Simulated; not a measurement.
AlNi

Input

```
crystal:
  lattice:
    - [4.0856138832, 0.0, -2.9011416498]
    - [-4.0856138832, 0.0, -2.9011416498]
    - [0.0, 4.0856253446, 2.9011416498]
  atoms:
    - { symbol: Al, position: [0.0, 0.0, 0.0] }
    - { symbol: Al, position: [0.5, 1.0, 0.5] }
    - { symbol: Al, position: [0.0, 0.5, 0.5] }
    - { symbol: Al, position: [0.5, 0.5, 0.0] }
    - { symbol: Ni, position: [0.0, 0.0, 0.5] }
    - { symbol: Ni, position: [0.5, 0.0, 0.0] }
    - { symbol: Ni, position: [0.0, 0.5, 0.0] }
    - { symbol: Ni, position: [0.5, 0.5, 0.5] }
basis:
  ecutwfc: 420
kpoints:
  mp_grid: { grid: [14, 14, 14] }
hamiltonian:
  xc: pbe
scf:
  occupations: { method: gaussian, width: 0.15 }
output:
  forces: true
  stress: true
  eigenvalues: true
  write_density: true
  write_potential: true
  elf: true
  volumetric_format: npy
```

Launched as:

```sh
dft run input.yaml --threads 1 --pin off --max-ram 2560MiB --backend cpu --events-out ev --progress --plain --runs-dir out
```

Space group P4/mmm; a cell that goes back to a database of computed crystals (as listed there, or changed since), not necessarily the ambient phase; computed without spin polarisation.

All numbers below come from an electronic-structure code, DFT PBE, scalar-relativistic, plane waves, PAW.

Question: Predict the valence pseudo-density and electron localisation function between the atoms.

Answer: Al–Ni (2.51 Å): the density is about 0.29 e/Å³ at the midpoint; the ELF is about 0.40 at the midpoint.

Question: Metal or insulator at this level of theory?

Answer: It is metallic or semimetallic at this level of theory: no gap opens.

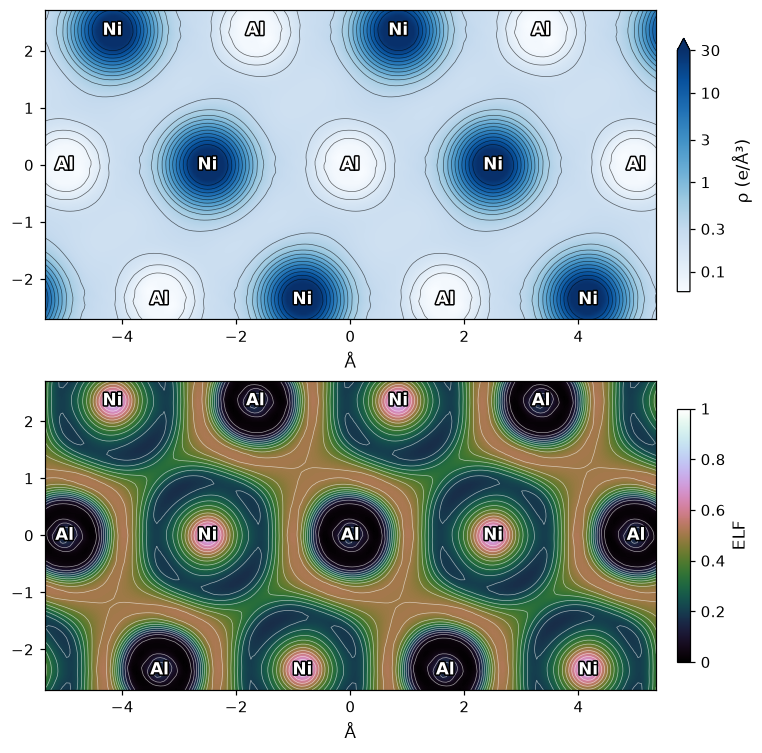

Computed valence pseudo-density and electron localisation function on the (101̄) plane of the calculation cell, in this order. 

Cost: the PBE single point behind this (8 atoms in its input) took 69 s of wall time on one thread of AMD EPYC 7R43 (Zen 3), with a peak memory of 0.96 GiB. The host was shared, so the time is rough. The program was a development build.
